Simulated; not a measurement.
Run report: Ti, single-point calculation

Ti (P6/mmm, 3 atoms in the cell), computed with DFT r2SCAN, scalar-relativistic, plane waves, PAW, no spin polarisation.

The structure derives from a Materials Project entry.

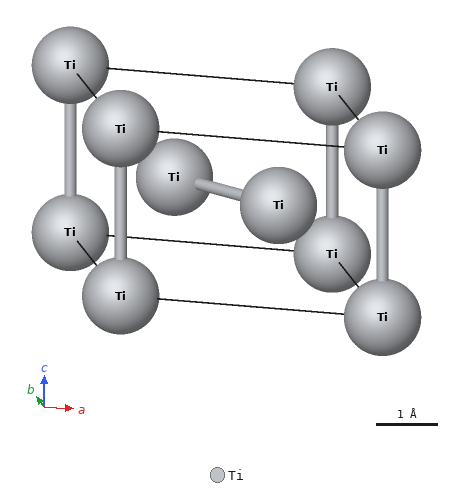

Figure 1. The structure (ball-and-stick view of the cell of the calculation, seen slightly off an axis).

Summary

- outcome: converged
- space group (tolerance 0.01 Å): P6/mmm (191)
- electrons treated: 36
- free energy: −7513.1732 eV
- Fermi energy: 13.622 eV
- gap on the k-point mesh: none (metallic)
- pressure: −0.03 GPa
- largest force (length of the vector): under 0.001 eV/Å
- hardware: 1 thread of Oxide Virtual Turin-like (Zen 5), 32 GiB of memory available, shared host
- wall time: 26 s
- peak memory: 0.6 GiB

The input
```yaml
crystal:
  lattice:
    - [4.5680217014, 0.0, 0.0]
    - [-2.2840108507, 3.9560228385, 0.0]
    - [0.0, 0.0, 2.8245629376]
  atoms:
    - { symbol: Ti, position: [0.0, 0.0, 0.0] }
    - { symbol: Ti, position: [0.3333333333, 0.6666666667, 0.5] }
    - { symbol: Ti, position: [0.6666666667, 0.3333333333, 0.5] }
basis:
  ecutwfc: 500
kpoints:
  mp_grid: { grid: [12, 12, 12] }
hamiltonian:
  xc: r2scan
scf:
  occupations: { method: gaussian, width: 0.15 }
output:
  forces: true
  stress: true
  eigenvalues: true
  write_density: true
  write_potential: true
  elf: true
  volumetric_format: npy
```

Launch command:
```bash
dft run input.yaml --threads 1 --pin off --max-ram 2560MiB --backend cpu --events-out ev --progress --plain --runs-dir out
```

The program's output
```
Engine: dft, x86_64-unknown-linux-gnu
Pseudopotentials: kind: paw
Pseudopotential: Ti, paw, valence charge 12, recommended cutoff 500 eV (meta_gga), Ti.paw
Functional definition: r2SCAN
  parameter k0 = 0.174
  parameter k1 = 0.065
  parameter a1 = 4.9479
  exchange = r2scan_x(k0 = k0, k1 = k1, a1 = a1)
  correlation = r2scan_c
Crystal: 3 atoms, lattice volume = 51.043 Å³
Basis set: ecut = 500 eV, 1301 PW (Γ), exchange–correlation on 144×144×96 points (64 copies of the dense FFT grid, shifted against one another)
Bands: 22, of which v1, the nominal top of the filled ones, is band 18 counted from 1 (17 counted from 0)
Symmetry: 24 space group operations
Space group: P6/mmm (ITA 191), of the structure as read, at distance tolerance 3.7e-5 Å
k-points: 133 of 1728
Non-local potential: Ti, projectors of the file, l = 0: 3, l = 1: 2, l = 2: 3, l = 3: 1
PAW form: soft (Blöchl's): semilocal exchange-correlation on the pseudo side does not see the compensation charge
PAW frozen core: Ti, regenerated for the run's functional (the file was generated under x = pbe(κ = 0.804, μ = 0.2195149727645171), c = pbe(β = 0.06672455060314922))
PAW one-centre angular grid: Ti, 590 points (default); XC on 160 Gauss nodes
Initial density: superposition of atomic densities (neutral atoms: chi_scale 0, normalization atom), corrected by the library's trained network
Initial wavefunctions: pseudopotential atomic-orbital guess
Functional: x = r2scan, c = r2scan; τ floored in thin density (d = 2e-4 eV/Å³)
SCF iter   1: F=—  HF=-7513.115133 eV  |F-HF|=—  |Δ(HF+E_count)|=         —  Δρ=1.92e-2  dr2=1.83e-1  dr2_τ=2.74e-2  ethr=1.77e-3  ⟨swp⟩=3.8  Hψ=9588  notcnv=0
preconditioner: auto → none  [metal: Δε(μ)=0.025 eV  Ē_g=2.761 eV  σ=0.150 eV  W_gap=0.09  n_scr=8 (ndim 8)  ℏωp=18.0 eV  f_vac=0.000  D(μ)=1.99/eV (n_scr^D=8)  sad-step TF]
SCF iter   2: F=—  HF=-7513.177188 eV  |F-HF|=—  |Δ(HF+E_count)|=   6.21e-2  Δρ=9.77e-3  dr2=7.92e-2  dr2_τ=4.26e-3  ethr=5.08e-4  ⟨swp⟩=2.1  Hψ=6254  notcnv=0
SCF iter   3: F=—  HF=-7513.284586 eV  |F-HF|=—  |Δ(HF+E_count)|=   1.07e-1  Δρ=3.60e-2  dr2=1.42e0  dr2_τ=3.79e-2  ethr=2.20e-4  ⟨swp⟩=2.9  Hψ=5934  notcnv=0  recentre
SCF iter   4: F=—  HF=-7513.171425 eV  |F-HF|=—  |Δ(HF+E_count)|=   1.13e-1  Δρ=2.71e-3  dr2=1.97e-3  dr2_τ=2.96e-4  ethr=2.20e-4  ⟨swp⟩=2.0  Hψ=4472  notcnv=0
SCF iter   5: F=—  HF=-7513.173596 eV  |F-HF|=—  |Δ(HF+E_count)|=   2.17e-3  Δρ=2.38e-3  dr2=6.23e-3  dr2_τ=1.63e-4  ethr=5.48e-6  ⟨swp⟩=2.0  Hψ=5482  notcnv=0
SCF iter   6: F=—  HF=-7513.173233 eV  |F-HF|=—  |Δ(HF+E_count)|=   3.63e-4  Δρ=2.55e-4  dr2=1.84e-5  dr2_τ=1.66e-6  ethr=5.48e-6  ⟨swp⟩=2.0  Hψ=3623  notcnv=0
SCF iter   7: F=—  HF=-7513.173251 eV  |F-HF|=—  |Δ(HF+E_count)|=   1.82e-5  Δρ=1.83e-4  dr2=3.49e-5  dr2_τ=7.84e-7  ethr=5.12e-8  ⟨swp⟩=2.0  Hψ=5343  notcnv=0
SCF iter   8: F=—  HF=-7513.173248 eV  |F-HF|=—  |Δ(HF+E_count)|=   2.58e-6  Δρ=2.75e-5  dr2=8.54e-7  dr2_τ=2.08e-8  ethr=5.12e-8  ⟨swp⟩=2.0  Hψ=3485  notcnv=0
SCF iter   9: F=-7513.173248 eV  HF=-7513.173248 eV  |F-HF|=1.58e-8  |Δ(HF+E_count)|=   4.45e-8  Δρ=4.24e-6  dr2=1.89e-8  dr2_τ=3.89e-10  ethr=2.78e-10  ⟨swp⟩=5.5  Hψ=15009  notcnv=0
SCF 1 converged in 9 iterations: F = -7513.173248 eV  dr2 = 1.89e-8
  greatest PAW one-centre occupation: 1.001 electrons in one spin orbital (limit 2), on the Ti atom at site 2 (counted from 0), in its partial waves of l = 1
```

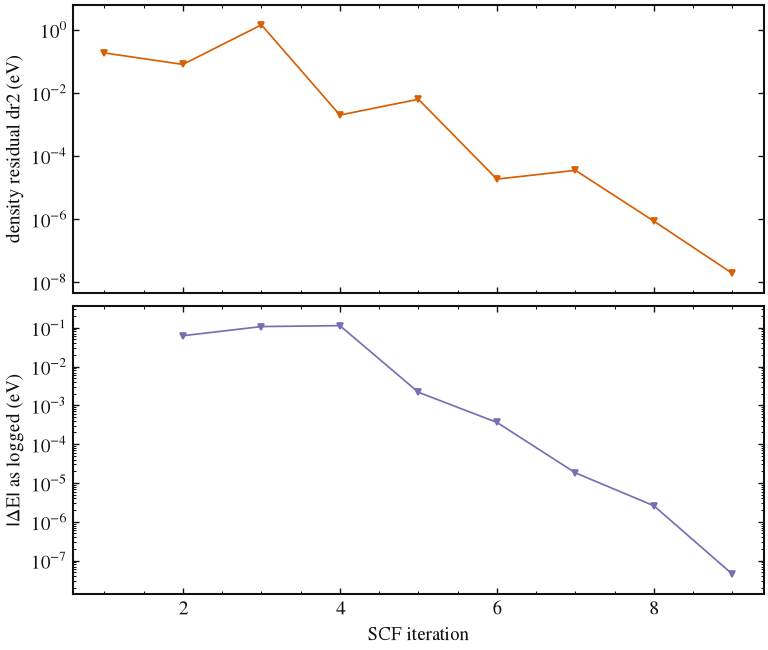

Figure 2. Convergence of the self-consistent field: density residual dr2 and size of the energy change against the SCF iteration. The residual falls unevenly and jumps up by a factor of two or more 2 times on the way down.

```
SCF converged after 9 iterations
Free energy (F): -7513.173248 eV
Harris-Foulkes:  -7513.173248 eV  (|F-HF|=1.58e-8)
Internal energy: -7513.148133 eV  (E = F + TS)
E sigma→0 (E₀):  -7513.160691 eV
Entropy (-TS):   -0.025115 eV (-8.372 meV/atom)
Fermi energy:    13.621901 eV
--- Per-component energies (eV) ---
  E_band       = -501.630978
  E_kinetic    = 818.440548
  E_local      = -2404.048664  (includes V_loc(G=0)·N_el)
  E_nonlocal   = 22.189731
  E_hartree    = 986.961433
  E_xc         = -278.954770
  E_vxc        = -398.697170  (∫ρ·V_xc dr)
  E_paw        = -3170.467354  (= ΣΔE_a)
  E_vpaw       = -540.830096  (= ΣTr[D̂ρ^β])
  E_aug_tail   = 0.000292  (compensation charges beyond the density's cutoff)
  E_vtau       = 27.390594  (kinetic-family band-sum trace: ∫τ·v_τ [+ j·A + Jᵃ·Aᵃ] dr)
  E_ewald      = -3486.508978
  E_core_change = -0.760371  (= ΣΔE_core)
  E_smearing   = -0.025115  (= −TS)
  E_closure    = 0.000000  (closes the sum)
  Σ components = -7513.173248   (vs F -7513.173248, Δ=0.00e0)
--- Forces (eV/Å), atoms counted from 1 ---
  atom   1  Ti     0.00000000    -0.00000000     0.00000000
  atom   2  Ti     0.00000000     0.00000000     0.00000000
  atom   3  Ti    -0.00000000    -0.00000000     0.00000000
  max |Σ_I F_I| component: 3.70e-17 eV/Å
--- Stress (GPa, compression-positive) ---
       -0.063538       0.000000       0.000000
        0.000000      -0.063538       0.000000
        0.000000       0.000000       0.035374
  P = ⅓ Tr σ = -0.0306 GPa (-0.306 kbar)
--- Band table (eV; the first three rows and the last of 133) ---
  k-point 0: bands = ["-45.6467", "-45.3993", "-45.2322", "-20.9013", "-20.9013", "-20.8326", "-20.8326", "-20.5286", "-20.3189", "-20.2342", "-20.2173", "-20.2173", "7.0678", "11.5891", "12.8311", "12.8311", "12.8549", "12.8549", "13.6443", "14.4400", "15.0598", "15.0598"]
  k-point 1: bands = ["-45.6418", "-45.3963", "-45.2285", "-20.8940", "-20.8940", "-20.8281", "-20.8281", "-20.5583", "-20.3551", "-20.2641", "-20.2181", "-20.2181", "7.2336", "11.7119", "12.7471", "12.7471", "12.7585", "12.7585", "13.8583", "14.5787", "15.0049", "15.0049"]
  k-point 2: bands = ["-45.6283", "-45.3884", "-45.2184", "-20.8737", "-20.8737", "-20.8159", "-20.8159", "-20.6383", "-20.4534", "-20.3452", "-20.2205", "-20.2205", "7.7143", "12.0259", "12.4605", "12.4605", "12.5655", "12.5655", "14.4762", "14.9407", "14.9407", "14.9889"]
  k-point 132: bands = ["-45.5716", "-45.2672", "-45.2672", "-21.0960", "-20.9119", "-20.9119", "-20.6910", "-20.6376", "-20.6376", "-20.5030", "-20.5030", "-20.1552", "10.8189", "12.0744", "12.0744", "12.3605", "12.3605", "12.5489", "14.3443", "14.3443", "14.5140", "14.5140"]
```

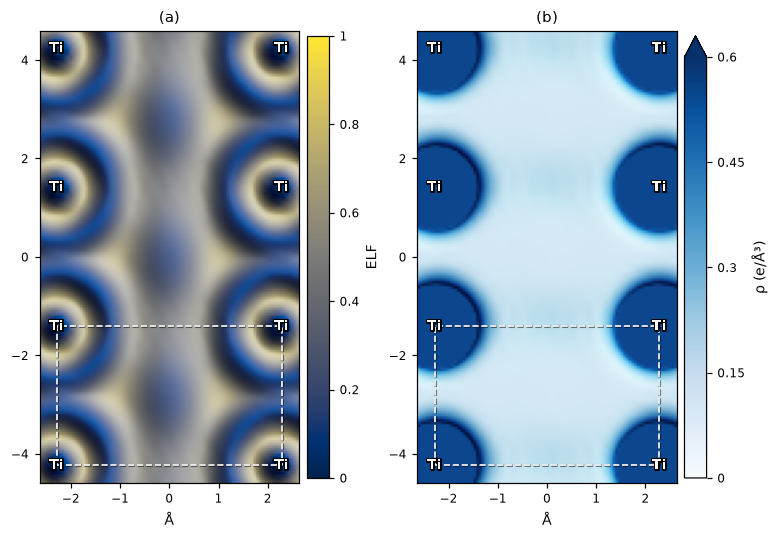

Figure 3. (a) electron localisation function; (b) valence electron density on the (100) plane of the conventional cell. The section cuts through Ti sites. Ti–Ti (2.82 Å): the density is about 0.19 e/Å³ at the midpoint; the ELF is about 0.20 at the midpoint; no localised pair between them. Away from the nuclei the density in this plane falls to 0.18 e/Å³ at its lowest. The strong features right at Ti lie inside the PAW spheres (semicore, d or f shells) and say nothing about bonding. The fields are those of the smooth PAW valence density.

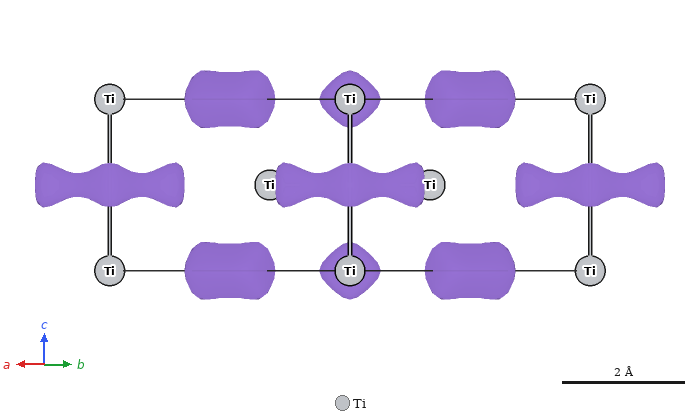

Figure 4. Isosurface of the electron localisation function at 0.6 (purple), seen along [110]. Only the valence region is drawn (cores and ρ < 0.01 e/Å³ removed). Sticks mark near contacts. The outline is the cell set on symmetry axes. Values along some short contacts: Ti–Ti (2.64 Å): the ELF is about 0.10 at the midpoint; no localised pair between them. Ti–Ti (2.82 Å): the ELF is about 0.15 at the midpoint (no localised pair between them).
